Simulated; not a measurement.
System: Rh.

Input

```
crystal:
  lattice:
    - [2.7247891234, 0.0, 0.1532693882]
    - [-1.3623945617, 2.3597366008, -0.0766346941]
    - [0.2466474017, 0.0, 4.3848426969]
  atoms:
    - { symbol: Rh, position: [0.6666666667, 0.3333333333, 0.75] }
    - { symbol: Rh, position: [0.3333333333, 0.6666666667, 0.25] }
basis:
  ecutwfc: 420
kpoints:
  mp_grid: { grid: [24, 24, 14] }
hamiltonian:
  xc: pbe
scf:
  occupations: { method: gaussian, width: 0.15 }
output:
  forces: true
  stress: true
  eigenvalues: true
  write_density: true
  write_potential: true
  elf: true
  volumetric_format: npy
```

Run with:

```sh
dft run input.yaml --threads 1 --pin off --max-ram 2560MiB --backend cpu --events-out ev --progress --plain --runs-dir out
```

Below, planes, directions and counts refer to the conventional cell (a = 2.73 Å, b = 4.72 Å, c = 4.39 Å, α = 90.00°, β = 96.44°, γ = 90.00°).

Space group C2/c; a structure from a database of computed crystals, not necessarily the ambient phase; changed on purpose from its base cell (strain +0.1125 x Voigt [0, 0, 0, 0, 1, 0], atoms carried along); computed pressure about 3 GPa in this cell; computed without spin polarisation.

The calculation used DFT PBE, scalar-relativistic, plane waves, PAW.

Question: What will maps of the valence pseudo-density and electron localisation function show?

Answer: Rh–Rh (2.73 Å): ρ at the midpoint is about 0.34 e/Å³; the ELF is about 0.25 at the midpoint: no localised pair shows between them.

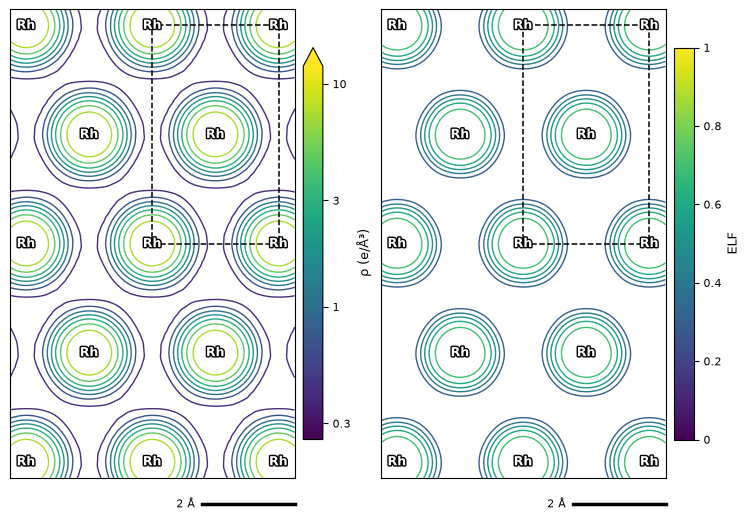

Computed valence pseudo-density and electron localisation function on the (001) plane of the conventional cell, in this order. 

In a PAW calculation such maps are meaningful between the atoms, not at the nuclei.

Cost: the PBE single point behind this (2 atoms in its input) needed 43 s of wall time on one thread of Intel Xeon Gold 6455B (Sapphire Rapids), with a peak memory of 1.1 GiB. The host was shared, and the program was a development build.
